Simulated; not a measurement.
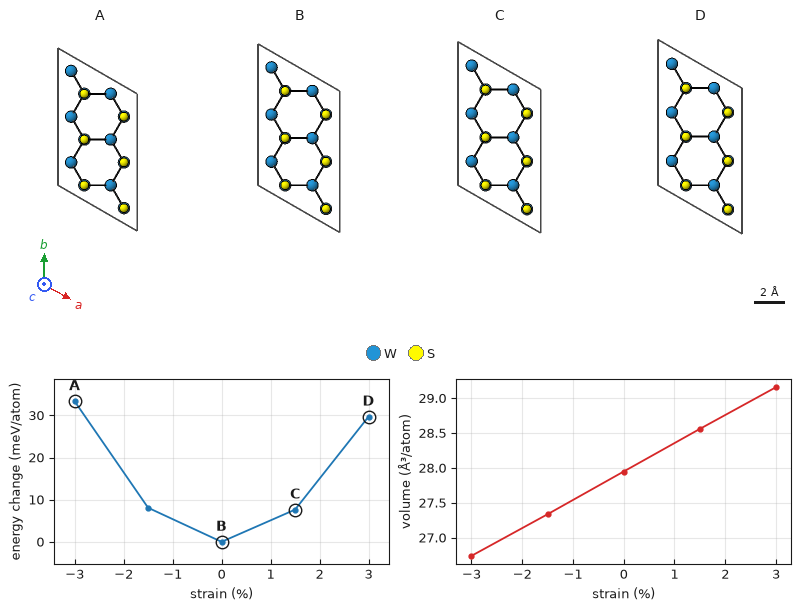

Members of a series of calculations on solid WS2 (set up in P-6m2), marked on the first curve. The picture is a ball-and-stick view of the 2 × 3 repeat of the cell, outlined in the plane, without the vacuum, seen along the c axis.

Computed with DFT r2SCAN, scalar-relativistic, plane waves, PAW. Set-up: plane-wave cutoff 500 eV; k-point mesh 12 × 12 × 1; occupations gaussian; smearing width 0.02 eV; no spin polarisation.

### Which kind of strain is it, and how does the structure respond?

Biaxial strain in the a–b plane, c and atoms relaxed. A (strain −3.0 %): energy change 33.3 meV/atom, volume 26.74 Å³ per atom. B (strain 0.0 %): energy change 0.0 meV/atom, volume 27.95 Å³ per atom. C (strain 1.5 %): energy change 7.6 meV/atom, volume 28.56 Å³ per atom. D (strain 3.0 %): energy change 29.7 meV/atom, volume 29.16 Å³ per atom. The rest compares A with D. In the plane the drawn cell goes a 6.172 → 6.554 Å (+6.2 %), b 9.258 → 9.831 Å (+6.2 %). Among the bonded contacts that change: S–W 2.390 → 2.432 Å.

Limits of the set-up: without a dispersion correction the spacing of layers or molecules that only dispersion holds together is unreliable.

Wall time of the runs with 9 atoms in the input, where recorded: r2SCAN single point, 17 s on 2 threads of Intel Xeon Platinum 8488C (Sapphire Rapids); r2SCAN cell relaxation (4 runs), 2.2 to 2.9 min each on 2 threads of Intel Xeon at 2.5 GHz (Skylake/Cascade Lake). The times give a sense of scale, and aren't a controlled comparison. The hosts were shared with other jobs. The program was a development build.
